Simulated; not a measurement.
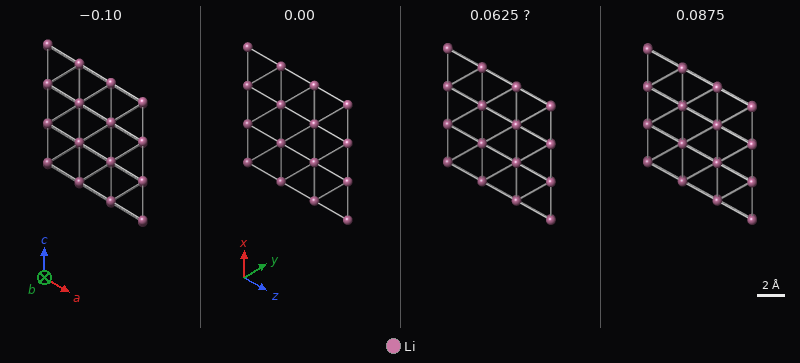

Energy scan for solid Li (Im-3m), in which the cell is strained in shear in the yz plane, with the atoms kept at their fractional coordinates. x, y and z are the Cartesian axes of the input. The picture is a ball-and-stick view of the cell of the calculation, repeated 3 × 2 × 3 with one cell outlined, seen along the b axis.

Theory: DFT PBE, scalar-relativistic, plane waves, PAW. (plane-wave cutoff 420 eV; k-point mesh 20 × 20 × 20; occupations gaussian; smearing width 0.15 eV; no spin polarisation). Energies (free energies at the smearing named) are counted from the cell as listed in its source, which wasn't relaxed.

| engineering shear strain | energy change (meV/atom) |
| --- | --- |
| −0.1000 | 7.35 |
| −0.0500 | 1.87 |
| 0.0000 | 0.00 |
| 0.0125 | 0.12 |
| 0.0250 | 0.47 |
| 0.0375 | 1.05 |
| 0.0625 | ? |
| 0.0750 | 4.17 |
| 0.0875 | 5.65 |

Question: Fill in the missing row.

Answer: A straight line between the two neighbours gives 3.13 meV/atom. A cubic through the four nearest rows (0.0250, 0.0375, 0.0750, 0.0875) gives, with Lagrange weights, (−0.2000)(0.47) + (0.5000)(1.05) + (1.0000)(4.17) + (−0.3000)(5.65) = 2.91 meV/atom. The calculation gives 2.91 meV/atom, so the cubic is right to the digits shown and the straight line 0.22 meV/atom too high, as the curve bends upwards here.

The whole profile:

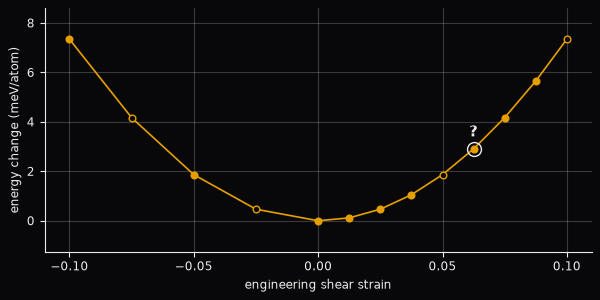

Timing: 9 of the runs behind this (PBE single point) needed 2.4 to 9.8 s of wall time each (median 8.4 s), on one thread of Arm Neoverse V1 or virtual AMD Turin (Zen 5). Launch command: `dft run input.yaml --threads 1 --pin off --max-ram 2560MiB --backend cpu --events-out ev --progress --plain --runs-dir out`. The hosts were shared, and the program was a development build.
